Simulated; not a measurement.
# AlNi$_{3}$: 7 runs along one coordinate

System: AlNi$_{3}$ (Pm-3m, 4 atoms in the cell).
Method: DFT PBE, scalar-relativistic, plane waves, PAW, spin-polarised.

The 7 runs differ only in the geometry, by an even scaling of the cell at fixed fractional positions. The structure derives from a Materials Project entry.

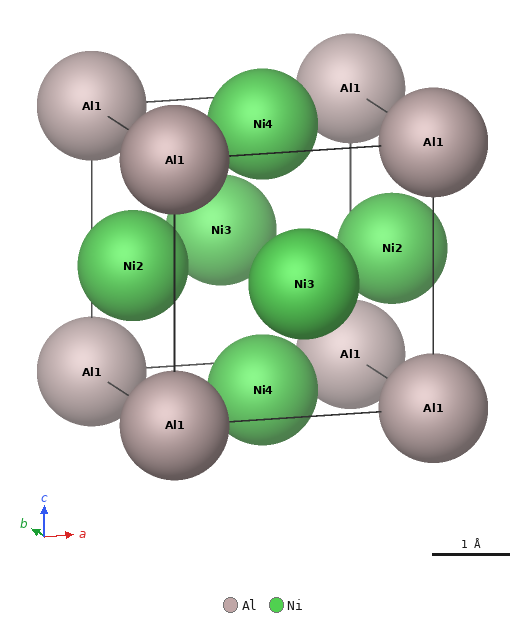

Figure 1. The structure of run 4 (spheres-only view of the cell of the calculation, seen slightly off an axis; atoms are numbered from 1 in the order of the input).

**Input of run 4**
```yaml
crystal:
  lattice:
    - [3.5306493899, 0.0, 0.0]
    - [0.0, 3.5306493899, 0.0]
    - [0.0, 0.0, 3.5306493899]
  atoms:
    - { symbol: Al, position: [0.0, 0.0, 0.0] }
    - { symbol: Ni, position: [0.0, 0.5, 0.5], spin: 0.3 }
    - { symbol: Ni, position: [0.5, 0.0, 0.5], spin: 0.3 }
    - { symbol: Ni, position: [0.5, 0.5, 0.0], spin: 0.3 }
basis:
  ecutwfc: 420
kpoints:
  mp_grid: { grid: [12, 12, 12] }
hamiltonian:
  xc: pbe
scf:
  occupations: { method: gaussian, width: 0.1 }
output:
  forces: true
  stress: true
  eigenvalues: true
  populations: true
magnetization:
  spin_polarized: true
```

Command:
```bash
dft run input.yaml --threads 1 --pin off --max-ram 2560MiB --backend cpu --events-out ev --progress --plain --runs-dir out
```

Lattice vectors (Å) and fractional positions of run 4:
```
   3.530649    0.000000    0.000000
   0.000000    3.530649    0.000000
   0.000000    0.000000    3.530649
Al  0.000000  0.000000  0.000000
Ni  0.000000  0.500000  0.500000
Ni  0.500000  0.000000  0.500000
Ni  0.500000  0.500000  0.000000
```

Run 2 differs from it as follows:
```diff
-    - [3.5306493899, 0.0, 0.0]
-    - [0.0, 3.5306493899, 0.0]
-    - [0.0, 0.0, 3.5306493899]
+    - [3.4562977204, 0.0, 0.0]
+    - [0.0, 3.4562977204, 0.0]
+    - [0.0, 0.0, 3.4562977204]
```

**Results, with one run withheld**

| run | volume per atom (Å³) | free energy per atom, from the lowest run given (meV) | pressure (GPa) |
| --- | --- | --- | --- |
| 1 | 9.982 | 112.10 | 31.16 |
| 2 | 10.322 | ? | ? |
| 3 | 10.663 | 20.54 | 12.98 |
| 4 | 11.003 | 0.66 | 5.95 |
| 5 | 11.683 | 0.00 | −5.02 |
| 6 | 12.024 | 15.30 | −9.27 |
| 7 | 12.477 | 48.37 | −13.91 |

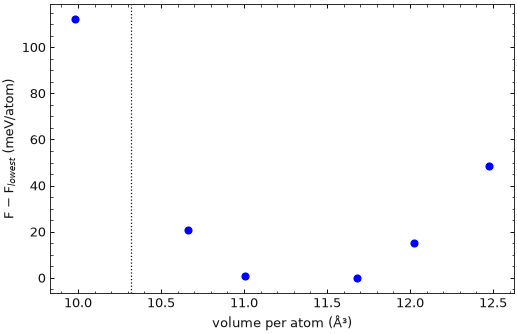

Figure 2. Free energy per atom of the runs given; the dotted line marks run 2.

What should run 2 give?

A cubic polynomial in V^(−2/3) (the Birch–Murnaghan form), fitted to the 6 runs given, misses them by at most 0.02 meV per atom. With x = V^(−2/3) − 0.19915 Å⁻², it reads F = −5.0395 + 795.39 x + 3.7079e+05 x² + 5.2582e+05 x³ (meV per atom). At run 2 it gives 56.73 meV per atom, and the run itself gives 56.69. The slope of the fit gives a pressure −dF/dV of 21.30 GPa there, and the run prints 21.30 GPa. The fit has its minimum at 11.344 Å³ per atom, where V d²F/dV² gives 182 GPa: the bulk modulus at this level, since symmetry fixes the shape and the positions.

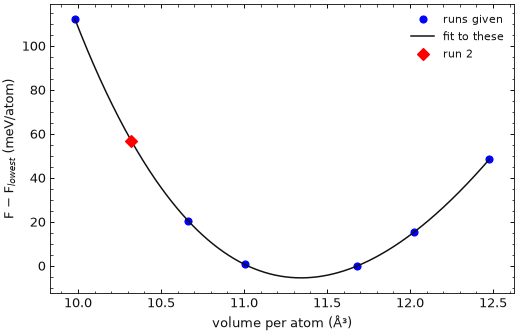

Figure 3. The fit and the withheld run.

**Output, shortened to warnings, some set-up lines, iterations and results (run 2)**
```
Basis set: ecut = 420 eV, 799 PW (Γ), exchange–correlation on 48×48×48 points (8 copies of the dense FFT grid, shifted against one another)
Symmetry: 48 space group operations
k-points: 84 of 1728
Initial density: superposition of atomic densities (chi_scale 0.1, normalization cell)
[...]
SCF iter   1: F=—  HF=-18055.202746 eV  |F-HF|=—  |Δ(HF+E_count)|=         —  Δρ=6.59e-2 (↑6.59e-2 ↓4.77e-2)  dr2=2.85e0  dr2_m=7.08e-2  M=0.459 μB ∫|m|=0.561 μB  β_m=0.30  …
SCF iter   2: F=—  HF=-18054.434728 eV  |F-HF|=—  |Δ(HF+E_count)|=   7.68e-1  Δρ=2.16e-2 (↑2.16e-2 ↓2.08e-2)  dr2=3.27e-1  dr2_m=1.98e-2  M=0.743 μB ∫|m|=0.850 μB  β_m=0.29  …
SCF iter   3: F=—  HF=-18055.580421 eV  |F-HF|=—  |Δ(HF+E_count)|=    1.15e0  Δρ=2.04e-2 (↑2.04e-2 ↓1.63e-2)  dr2=3.31e-1  dr2_m=1.99e-2  M=0.771 μB ∫|m|=0.894 μB  β_m=0.56  …
SCF iter   4: F=—  HF=-18057.700766 eV  |F-HF|=—  |Δ(HF+E_count)|=    2.12e0  Δρ=2.38e-2 (↑2.38e-2 ↓2.35e-2)  dr2=7.50e-1  dr2_m=1.16e-3  M=0.730 μB ∫|m|=0.876 μB  β_m=0.80  …
SCF iter   5: F=—  HF=-18058.156916 eV  |F-HF|=—  |Δ(HF+E_count)|=   4.56e-1  Δρ=8.67e-3 (↑8.67e-3 ↓4.16e-3)  dr2=9.48e-2  dr2_m=3.34e-3  M=0.650 μB ∫|m|=0.800 μB  β_m=0.81  …
SCF iter   6: F=—  HF=-18058.148959 eV  |F-HF|=—  |Δ(HF+E_count)|=   7.96e-3  Δρ=7.85e-3 (↑2.03e-3 ↓7.85e-3)  dr2=1.72e-2  dr2_m=4.70e-3  M=0.646 μB ∫|m|=0.796 μB  β_m=0.91  …
SCF iter   7: F=—  HF=-18058.150799 eV  |F-HF|=—  |Δ(HF+E_count)|=   1.84e-3  Δρ=2.73e-3 (↑1.91e-3 ↓2.73e-3)  dr2=5.05e-3  dr2_m=7.58e-5  M=0.676 μB ∫|m|=0.839 μB  β_m=0.89  …
SCF iter   8: F=—  HF=-18058.150859 eV  |F-HF|=—  |Δ(HF+E_count)|=   6.03e-5  Δρ=1.13e-3 (↑1.13e-3 ↓6.64e-4)  dr2=8.67e-4  dr2_m=2.50e-5  M=0.682 μB ∫|m|=0.849 μB  β_m=0.94  …
SCF iter   9: F=—  HF=-18058.150927 eV  |F-HF|=—  |Δ(HF+E_count)|=   6.72e-5  Δρ=3.72e-4 (↑3.72e-4 ↓1.14e-4)  dr2=2.33e-5  dr2_m=2.13e-5  M=0.682 μB ∫|m|=0.850 μB  β_m=0.97  …
SCF iter  10: F=—  HF=-18058.150947 eV  |F-HF|=—  |Δ(HF+E_count)|=   2.03e-5  Δρ=1.22e-4 (↑5.78e-5 ↓1.22e-4)  dr2=9.25e-6  dr2_m=4.01e-7  M=0.680 μB ∫|m|=0.848 μB  β_m=0.99  …
SCF iter  11: F=—  HF=-18058.150947 eV  |F-HF|=—  |Δ(HF+E_count)|=   3.29e-7  Δρ=1.44e-5 (↑6.04e-6 ↓1.44e-5)  dr2=1.10e-7  dr2_m=7.04e-9  M=0.680 μB ∫|m|=0.847 μB  β_m=0.98  …
SCF iter  12: F=—  HF=-18058.150947 eV  |F-HF|=—  |Δ(HF+E_count)|=   1.60e-8  Δρ=1.15e-6 (↑1.15e-6 ↓3.86e-7)  dr2=5.89e-10  dr2_m=1.21e-10  M=0.680 μB ∫|m|=0.847 μB  β_m=0.99 …
SCF iter  13: F=-18058.150947 eV  HF=-18058.150947 eV  |F-HF|=1.46e-11  |Δ(HF+E_count)|=  3.57e-10  Δρ=2.22e-7 (↑2.22e-7 ↓1.65e-7)  dr2=3.26e-11  dr2_m=7.93e-13  M=0.680 μB …
SCF 1 converged in 13 iterations: F = -18058.150947 eV  dr2 = 3.26e-11
SCF converged after 13 iterations
Magnetization: 0.6801 μB (28.8401 up, 28.1599 down)
Absolute magnetization: 0.8478 μB (∫|ρ↑−ρ↓|, with the PAW one-centre terms)
Spin contamination: 0.0085 ħ² per cell (⟨S²⟩ above its minimum at these occupations)
Per-site moments (μB) at R_I (Å): [(-0.014939701296842281, 1.0081382668064587), (0.2515086100201282, 1.0081382668064587), (0.2515086100201287, 1.0081382668064587), (0.2515086100201284, 1.0081382668064587)]
Free energy (F): -18058.150947 eV
Harris-Foulkes:  -18058.150947 eV  (|F-HF|=1.46e-11)
Internal energy: -18058.135434 eV  (E = F + TS)
E sigma→0 (E₀):  -18058.143190 eV
Entropy (-TS):   -0.015513 eV (-3.878 meV/atom)
Fermi energy:    17.682341 eV
--- Per-component energies (eV) ---
  E_band       = -840.460623
  E_kinetic    = 884.245464
  E_local      = -11606.125928  (includes V_loc(G=0)·N_el)
  E_nonlocal   = 1915.618986
  E_hartree    = 4955.399097
  E_xc         = -300.062642
  E_vxc        = -364.914747  (∫ρ·V_xc dr)
  E_paw        = -5357.017983  (= ΣΔE_a)
  E_vpaw       = -1580.084705  (= ΣTr[D̂ρ^β])
  E_aug_tail   = 0.001444  (compensation charges beyond the density's cutoff)
  E_ewald      = -8550.193870
  E_smearing   = -0.015513  (= −TS)
  E_closure    = 0.000000  (closes the sum)
  Σ components = -18058.150947   (vs F -18058.150947, Δ=0.00e0)
--- Forces (eV/Å), atoms counted from 1 ---
  atom   1  Al    -0.00000000     0.00000000     0.00000000
  atom   2  Ni     0.00000000    -0.00000000     0.00000000
  atom   3  Ni     0.00000000    -0.00000000     0.00000000
  atom   4  Ni    -0.00000000    -0.00000000    -0.00000000
  max |Σ_I F_I| component: 6.96e-29 eV/Å
--- Stress (GPa, compression-positive) ---
       21.300243       0.000000       0.000000
        0.000000      21.300243       0.000000
        0.000000       0.000000      21.300243
  P = ⅓ Tr σ = 21.3002 GPa (213.002 kbar)
--- Löwdin populations: 4 sites ---
  site symbol       q [e]    m [muB]
     0     Al      3.5332    -0.0404
     1     Ni     17.6326     0.2486
     2     Ni     17.6326     0.2486
     3     Ni     17.6326     0.2486
  spilling = 0.009985 (of n_electrons = 57.000000)
```

Timing: 7 timed runs behind this (PBE single point; inputs of 4 atoms) needed 24 to 35 s of wall time each (median 26 s), on one thread of Arm Neoverse V1. The hosts were shared, and the program was a development build.
